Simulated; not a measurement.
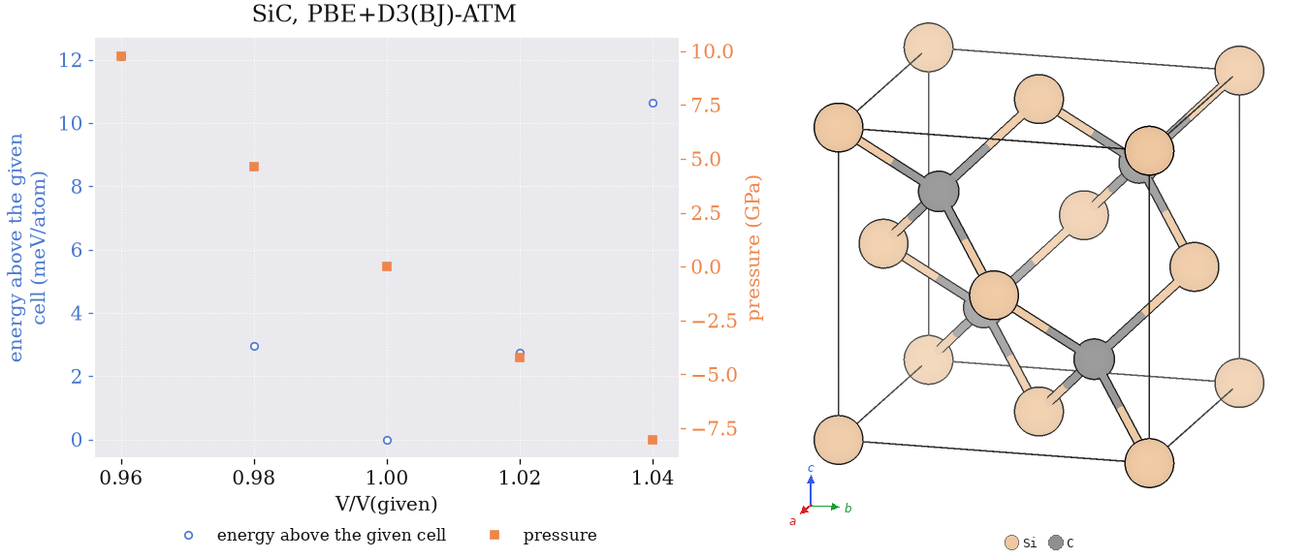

Calculation: plane-wave density functional theory, PAW datasets, Gaussian smearing 0.05 eV: equation of state, the given zero-pressure cell scaled in volume with shape and atoms relaxed (as far as symmetry leaves them free). Level: PBE with D3(BJ)-ATM, no spin polarisation. The state reached is without moments.

- exact exchange fraction: 0
- fraction rule: fixed
- exchange screening: 0 1/Å
- wave cutoff: 420 eV
- k mesh: 10×10×10

Starting cell:
```
Si C
1.0
     0.00000    2.17623    2.17623
     2.17623    0.00000    2.17623
     2.17623    2.17623    0.00000
Si C
1 1
Direct
  0.00000 0.00000 0.00000
  0.75000 0.75000 0.75000
```

Figure. Energy above the given cell and pressure against V/V(given) for SiC, space group F-43m (No. 216). The conventional cell is drawn beside the plot.

V(given) is 10.31 Å³/atom.

The energy above the given cell is 12.11 meV/atom at V/V(given) 0.96 and 10.65 meV/atom at 1.04; the lowest computed point is at V/V(given) 1.00 (0.00 meV/atom), and no other minimum shows. The pressure falls from 9.76 GPa at V/V(given) 0.96 to −8.02 GPa at 1.04, and changes sign near 1.00. The bulk modulus is 220 GPa. The bulk modulus pressure slope is 3.56. The gap on the k mesh is 1.36 eV.

One of the inputs:
```
crystal:
  lattice:
    - [0.0, 2.1762270295, 2.1762270295]
    - [2.1762270295, 0.0, 2.1762270295]
    - [2.1762270295, 2.1762270295, 0.0]
  atoms:
    - { symbol: Si, position: [0.0, 0.0, 0.0] }
    - { symbol: C, position: [0.75, 0.75, 0.75] }
basis:
  ecutwfc: 420
  ecutrho_ratio: 4
kpoints:
  mp_grid: { grid: [10, 10, 10] }
hamiltonian:
  xc: pbe
  dispersion: d3bjatm
scf:
  occupations: { method: gaussian, width: 0.05 }
output:
  forces: true
  stress: true
  eigenvalues: true
```

Command:
```bash
dft run input.yaml --threads 4 --pin off --max-ram 8192MiB --backend cpu --events-out ev --progress --plain --runs-dir out
```

Run times: 5 of the runs behind this (inputs of 2 atoms) needed 0.51 to 0.52 s of wall time each (median 0.52 s), on 4 threads of Arm Neoverse V1. The hosts were shared, and the program was a development build.
